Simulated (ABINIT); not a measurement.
**Run report: PtTe$_{2}$, projected density-of-states run (part 1 of 2)**

System: PtTe$_{2}$ (P-3m1, 3 atoms in the cell).
Method: Kohn-Sham DFT of a periodic cell, PBE, DFT+U, JTH PAW PBE v2.0, spin-polarised (ABINIT 10.8.3).

The structure derives from an entry of the Crystallography Open Database.

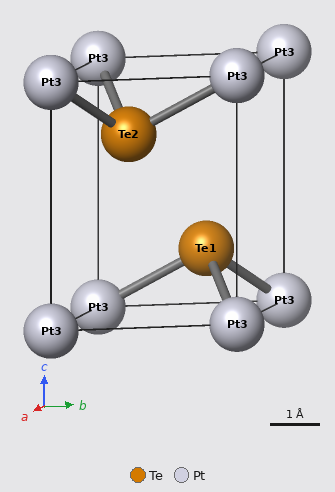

The structure as given in the input (ball-and-stick view of the cell of the calculation, seen slightly off an axis; atoms are numbered from 1 in the order of the input). Near neighbours in the crystal (not all of them lie inside the picture): Te has 3 Pt at 2.66 Å; Pt has 6 Te at 2.66 Å.

### The input
```
# Datasets: ground state, then fixed potential
ndtset 2

# Pseudopotentials
pp_dirpath "./"
pseudos "Te.GGA_PBE-JTH.xml, Pt.GGA_PBE-JTH.xml"

# Structure
acell 3*1.0 Angstrom
rprim
     4.0179994500     0.0000000000     0.0000000000
    -2.0089997300     3.4796896000     0.0000000000
     0.0000000000     0.0000000000     5.2119993300
ntypat 2
znucl 52 78
natom 3
typat 1 1 2
xred
     0.3333333333     0.6666666667     0.2500000000
     0.6666666667     0.3333333333     0.7500000000
     0.0000000000     0.0000000000     0.0000000000

# Plane-wave basis
ecut 20.0
pawecutdg 40.0

# Exchange and correlation
ixc 11

# Bands and occupations
occopt 7
tsmear 0.00183747

# Spin
nsppol 2
spinat
     0.0000000000     0.0000000000     0.0000000000
     0.0000000000     0.0000000000     0.0000000000
     0.0000000000     0.0000000000     4.0000000000

# DFT+U
usepawu 1
lpawu -1 2
upawu 0.0 5.0 eV
jpawu 0.0 0.0 eV

# SCF cycle
nstep 100

# Output
iomode 3
prtwf 0
prteig 0
prtebands 0
prtden1 1
prtvha1 1
prtvclmb1 1
prtpot1 1

# Dataset 1
kptopt1 1
ngkpt1 5 5 3
nshiftk1 1
shiftk1 0.0 0.0 0.0
nband1 15
tolvrs1 1.0e-9

# Dataset 2: density of states
iscf2 -3
getden2 1
nband2 17
nbdbuf2 2
tolwfr2 1.0e-10
kptopt2 1
ngkpt2 7 7 4
nshiftk2 1
shiftk2 0.0 0.0 0.0
prtdos2 3
dosdeltae2 0.02 eV
natsph 3
iatsph 1 2 3
```

Run on 1 thread of Arm Neoverse V2, 24 GiB of memory available, shared host.

Command:
```bash
abinit run.abi > log 2>&1
```

### Output
```
.Version 10.8.3 of ABINIT
 DATASET    1 : space group P-3 m 1 (#164); Bravais hP (primitive hexag.)
================================================================================
 Values of the parameters that define the memory need for DATASET  1.
     intxc =       0    ionmov =       0      iscf =      17    lmnmax =      18
     lnmax =       6     mgfft =      40  mpssoang =       3    mqgrid =    3001
     natom =       3  nloc_mem =       2    nspden =       2   nspinor =       1
    nsppol =       2      nsym =      12    n1xccc =       1    ntypat =       2
    occopt =       7   xclevel =       2
       mpw =        2111          nfft =       40960          nkpt =          12
 PAW method is used; the additional fine FFT grid is defined by:
   mgfftf=        60    nfftf =    121500
================================================================================
================================================================================

 DATASET    2 : space group P-3 m 1 (#164); Bravais hP (primitive hexag.)
================================================================================
 Values of the parameters that define the memory need for DATASET  2.
     intxc =       0    ionmov =       0      iscf =      -3    lmnmax =      18
     lnmax =       6     mgfft =      40  mpssoang =       3    mqgrid =    3001
     natom =       3  nloc_mem =       2    nspden =       2   nspinor =       1
    nsppol =       2      nsym =      12    n1xccc =       1    ntypat =       2
    occopt =       7   xclevel =       2
       mpw =        2132          nfft =       40960          nkpt =          28
 PAW method is used; the additional fine FFT grid is defined by:
   mgfftf=        60    nfftf =    121500
================================================================================
================================================================================

--------------------------------------------------------------------------------
------------- Echo of variables that govern the present computation ------------
--------------------------------------------------------------------------------
 -outvars: echo values of preprocessed input variables --------
            acell      1.8897261259E+00  1.8897261259E+00  1.8897261259E+00 Bohr
              amu      1.27600000E+02  1.95080000E+02
        dosdeltae1     0.00000000E+00 Hartree
        dosdeltae2     7.34986444E-04 Hartree
             ecut      2.00000000E+01 Hartree
           getden1          0
           getden2          1
           iatsph2       1    2    3
             iscf1         17
             iscf2         -3
              ixc          11
           jdtset        1    2
         kptrlatt1       5    0    0      0    5    0      0    0    3
         kptrlatt2       7    0    0      0    7    0      0    0    4
          kptrlen1     2.95477539E+01
          kptrlen2     3.93970052E+01
            lpawu          -1       2
            natom           3
           natsph2       3
            nband1         15
            nband2         17
           nbdbuf1          0
           nbdbuf2          2
           ndtset           2
            ngfft          32      32      40
          ngfftdg          45      45      60
             nkpt1         12
             nkpt2         28
           nspden           2
           nsppol           2
            nstep         100
             nsym          12
           ntypat           2
           occopt           7
        pawecutdg      4.00000000E+01 Hartree
         pawxcdev           0
           prtdos1          0
           prtdos2          3
        prtebands           0
           prteig           0
           prtpot1          1
           prtpot2          0
         prtvclmb1          1
         prtvclmb2          0
           prtvha1          1
           prtvha2          0
            prtwf           0
            rprim      4.0179994500E+00  0.0000000000E+00  0.0000000000E+00
                      -2.0089997300E+00  3.4796896000E+00  0.0000000000E+00
                       0.0000000000E+00  0.0000000000E+00  5.2119993300E+00
          spgroup         164
           spinat      0.0000000000E+00  0.0000000000E+00  0.0000000000E+00
                       0.0000000000E+00  0.0000000000E+00  0.0000000000E+00
                       0.0000000000E+00  0.0000000000E+00  4.0000000000E+00
           tolvrs1     1.00000000E-09
           tolvrs2     0.00000000E+00
           tolwfr1     0.00000000E+00
           tolwfr2     1.00000000E-10
           tsmear      1.83747000E-03 Hartree
            typat      1  1  2
            upawu      0.00000000E+00  1.83746611E-01 Hartree
          usepawu           1
           useylm           1
           xangst     -3.3333335583E-09  2.3197930667E+00  1.3029998325E+00
                       2.0089997233E+00  1.1598965333E+00  3.9089994975E+00
                       0.0000000000E+00  0.0000000000E+00  0.0000000000E+00
            xcart     -6.2990875115E-09  4.3837735648E+00  2.4623128255E+00
                       3.7964592641E+00  2.1918867824E+00  7.3869384766E+00
                       0.0000000000E+00  0.0000000000E+00  0.0000000000E+00
             xred      3.3333333333E-01  6.6666666667E-01  2.5000000000E-01
                       6.6666666667E-01  3.3333333333E-01  7.5000000000E-01
                       0.0000000000E+00  0.0000000000E+00  0.0000000000E+00
            znucl       52.00000   78.00000

================================================================================

 chkinp: Checking input parameters for consistency, jdtset=   1.

 chkinp: Checking input parameters for consistency, jdtset=   2.

================================================================================
== DATASET  1 ==================================================================

--- !DatasetInfo
iteration_state: {dtset: 1, }
dimensions: {natom: 3, nkpt: 12, mband: 15, nsppol: 2, nspinor: 1, nspden: 2, mpw: 2111, }
cutoff_energies: {ecut:  20.0, pawecutdg:  40.0, }
electrons: {nelect:   2.20000000E+01, charge:   0.00000000E+00, occopt:   7.00000000E+00, tsmear:   1.83747000E-03, }
meta: {optdriver: 0, ionmov: 0, optcell: 0, iscf: 17, paral_kgb: 0, }
...

 Exchange-correlation functional for the present dataset will be:
  GGA: Perdew-Burke-Ernzerhof functional - ixc=11
  J.P.Perdew, K.Burke, M.Ernzerhof, PRL 77, 3865 (1996)

 Real(R)+Recip(G) space primitive vectors, cartesian coordinates (Bohr,Bohr^-1):
 R(1)=  7.5929185  0.0000000  0.0000000  G(1)=  0.1317017  0.0760380  0.0000000
 R(2)= -3.7964593  6.5756603  0.0000000  G(2)=  0.0000000  0.1520760  0.0000000
 R(3)=  0.0000000  0.0000000  9.8492513  G(3)=  0.0000000  0.0000000  0.1015306
 Unit cell volume ucvol=  4.9175788E+02 bohr^3
 Angles (23,13,12)=  9.00000000E+01  9.00000000E+01  1.20000000E+02 degrees

 Coarse grid specifications (used for wave-functions):

 getcut: wavevector=  0.0000  0.0000  0.0000  ngfft=  32  32  40
         ecut(hartree)=     20.000   => boxcut(ratio)=   2.01733

 Fine grid specifications (used for densities):

 getcut: wavevector=  0.0000  0.0000  0.0000  ngfft=  45  45  60
         ecut(hartree)=     40.000   => boxcut(ratio)=   2.03540

--- Pseudopotential description ------------------------------------------------
- pspini: atom type   1  psp file is ./Te.GGA_PBE-JTH.xml
 Pseudopotential format is: paw10
 basis_size (lnmax)=  4 (lmn_size=  8), orbitals=   0   0   1   1
 Spheres core radius: rc_sph= 2.31107438
 Shapefunction is SIN type: shapef(r)=[sin(pi*r/rshp)/(pi*r/rshp)]**2
 Radius for shape functions =  2.10488624
 Compensation charge density is not taken into account in XC energy/potential

- pspini: atom type   2  psp file is ./Pt.GGA_PBE-JTH.xml
 Pseudopotential format is: paw10
 basis_size (lnmax)=  6 (lmn_size= 18), orbitals=   0   0   1   1   2   2
 Spheres core radius: rc_sph= 2.51621648
 Shapefunction is SIN type: shapef(r)=[sin(pi*r/rshp)/(pi*r/rshp)]**2
 Radius for shape functions =  2.25451594
 Compensation charge density is not taken into account in XC energy/potential

   5.54887579E+03                                ecore*ucvol(ha*bohr**3)
--------------------------------------------------------------------------------

 ******************************************
 DFT+U Method used: FLL
 ******************************************

================================================================================

--- !BeginCycle
iteration_state: {dtset: 1, }
solver: {iscf: 17, nstep: 100, nline: 4, wfoptalg: 10, }
tolerances: {tolvrs: 1.00E-09, }
...

     iter   Etot(hartree)      deltaE(h)  residm     nres2   difmagsph maxmagsph
 ETOT  1  -43.426288772313    -4.343E+01 6.465E-02 2.727E+01 6.599E-01 6.599E-01
 ETOT  2  -43.379303776514     4.698E-02 2.887E-02 4.046E+00 1.649E-01 4.950E-01
 ETOT  3  -43.478025190633    -9.872E-02 7.129E-03 3.038E+00 3.720E-02 4.693E-01
 ETOT  4  -43.523430553888    -4.541E-02 2.475E-03 1.407E+00 1.041E-01 3.652E-01
 ETOT  5  -43.536212462655    -1.278E-02 8.422E-04 4.587E-01 1.752E-01 1.900E-01
 ETOT  6  -43.538272209642    -2.060E-03 3.478E-04 1.494E-01 6.838E-02 1.217E-01
 ETOT  7  -43.541216021778    -2.944E-03 8.927E-05 8.061E-02 3.073E-02 9.092E-02
 ETOT  8  -43.543034502336    -1.818E-03 7.740E-05 1.512E-02 7.853E-02 1.239E-02
 ETOT  9  -43.543273483075    -2.390E-04 6.160E-05 5.222E-03 9.344E-03 3.048E-03
 ETOT 10  -43.543410464516    -1.370E-04 1.622E-05 4.677E-03 1.292E-02 9.869E-03
 ETOT 11  -43.543515575542    -1.051E-04 5.898E-05 1.283E-03 2.627E-03 7.242E-03
 ETOT 12  -43.543543818234    -2.824E-05 1.256E-05 2.430E-04 2.966E-03 1.021E-02
 ETOT 13  -43.543550861175    -7.043E-06 4.225E-05 1.825E-04 2.118E-04 1.031E-02
 ETOT 14  -43.543554830302    -3.969E-06 8.787E-06 6.349E-05 1.675E-03 8.636E-03
 ETOT 15  -43.543555626312    -7.960E-07 2.890E-05 1.252E-04 1.863E-03 6.772E-03
 ETOT 16  -43.543556167947    -5.416E-07 5.864E-06 4.167E-05 1.479E-03 5.294E-03
 ETOT 17  -43.543556388994    -2.210E-07 1.880E-05 4.423E-06 1.975E-03 3.319E-03
 ETOT 18  -43.543556488626    -9.963E-08 3.780E-06 1.927E-06 9.455E-04 2.374E-03
 ETOT 19  -43.543556548418    -5.979E-08 1.193E-05 3.751E-07 1.190E-03 1.183E-03
 ETOT 20  -43.543556572028    -2.361E-08 2.575E-06 9.851E-08 8.958E-04 2.876E-04
 ETOT 21  -43.543556593813    -2.178E-08 7.538E-06 1.340E-07 9.407E-05 1.936E-04
 ETOT 22  -43.543556593984    -1.719E-10 2.107E-06 1.143E-07 6.168E-05 1.319E-04
 ETOT 23  -43.543556593988    -3.354E-12 4.758E-06 9.046E-08 6.336E-05 6.851E-05
 ETOT 24  -43.543556594101    -1.137E-10 1.787E-06 1.031E-07 1.109E-05 5.743E-05
 ETOT 25  -43.543556594659    -5.575E-10 3.654E-06 2.499E-07 1.270E-04 1.844E-04
 ETOT 26  -43.543556594564     9.521E-11 1.472E-06 2.645E-07 3.695E-06 1.807E-04
 ETOT 27  -43.543556594842    -2.778E-10 3.030E-06 2.376E-07 7.216E-05 1.086E-04
 ETOT 28  -43.543556595235    -3.933E-10 1.228E-06 2.387E-07 3.678E-06 1.122E-04
 ETOT 29  -43.543556595592    -3.569E-10 2.522E-06 1.505E-07 1.233E-04 1.103E-05
 ETOT 30  -43.543556595262     3.295E-10 1.009E-06 2.082E-07 3.629E-05 4.732E-05
 ETOT 31  -43.543556595104     1.585E-10 2.094E-06 1.032E-07 4.728E-05 7.356E-06
 ETOT 32  -43.543556594921     1.827E-10 8.340E-07 2.285E-08 2.047E-04 2.047E-04
 ETOT 33  -43.543556595945    -1.024E-09 1.740E-06 1.037E-08 1.596E-04 4.512E-05
 ETOT 34  -43.543556596424    -4.782E-10 6.900E-07 4.857E-09 1.879E-05 2.632E-05
 ETOT 35  -43.543556596472    -4.842E-11 1.447E-06 2.402E-10 1.496E-05 1.136E-05

 At SCF step   35       nres2   =  2.40E-10 < tolvrs=  1.00E-09 =>converged.

 Cartesian components of stress tensor (hartree/bohr^3)
  sigma(1 1)= -3.06084814E-04  sigma(3 2)=  0.00000000E+00
  sigma(2 2)= -3.06084865E-04  sigma(3 1)=  0.00000000E+00
  sigma(3 3)= -2.39738628E-04  sigma(2 1)=  3.25311581E-11

--- !ResultsGS
iteration_state: {dtset: 1, }
comment   : Summary of ground state results
lattice_vectors:
- [  7.5929185,   0.0000000,   0.0000000, ]
- [ -3.7964593,   6.5756603,   0.0000000, ]
- [  0.0000000,   0.0000000,   9.8492513, ]
lattice_lengths: [   7.59292,    7.59292,    9.84925, ]
lattice_angles: [ 90.000,  90.000, 120.000, ] # degrees, (23, 13, 12)
lattice_volume:   4.9175788E+02
convergence: {deltae: -4.842E-11, res2:  2.402E-10, residm:  1.447E-06, diffor: null, }
etotal    :  -4.35435566E+01
entropy   :   0.00000000E+00
fermie    :  -1.43142036E-01
cartesian_stress_tensor: # hartree/bohr^3
- [ -3.06084814E-04,   3.25311581E-11,   0.00000000E+00, ]
- [  3.25311581E-11,  -3.06084865E-04,   0.00000000E+00, ]
- [  0.00000000E+00,   0.00000000E+00,  -2.39738628E-04, ]
pressure_GPa:   8.3547E+00
xred      :
- [  3.3333E-01,   6.6667E-01,   2.5000E-01, Te]
- [  6.6667E-01,   3.3333E-01,   7.5000E-01, Te]
- [  0.0000E+00,   0.0000E+00,   0.0000E+00, Pt]
cartesian_forces: # hartree/bohr
- [  1.51307031E-26,   4.01842914E-26,   1.71467177E-02, ]
- [ -3.02614062E-27,  -3.31957189E-26,  -1.71467177E-02, ]
- [ -1.21045625E-26,  -6.98857243E-27,  -0.00000000E+00, ]
force_length_stats: {min:   1.39771448E-26, max:   1.71467177E-02, mean:   1.14311452E-02, }
...

 Integrated electronic and magnetization densities in atomic spheres:
 ------------------------------------------------------------------------------------------------------------
 Radius=ratsph(iatom), smearing ratsm=  0.0000. Diff(up-dn)=approximate z local magnetic moment.
    Atom    Radius    up_density   dn_density  Total(up+dn)  Diff(up-dn)
    1 Te   2.31107     1.557359     1.557360      3.114719    -0.000001
    2 Te   2.31107     1.557359     1.557360      3.114719    -0.000001
    3 Pt   2.51622     4.410832     4.410821      8.821653     0.000011
 ------------------------------------------------------------------------------------------------------------
  Sum:                 7.525550     7.525541     15.051091     0.000009
 Total magnetization (from the atomic spheres):                0.000009
 Total magnetization (exact up - dn):                          0.000012
```

The ABINIT run behind this (3 atoms in its input) needed 3.7 min of wall time on one thread of Arm Neoverse V2. The machine was shared with other jobs.
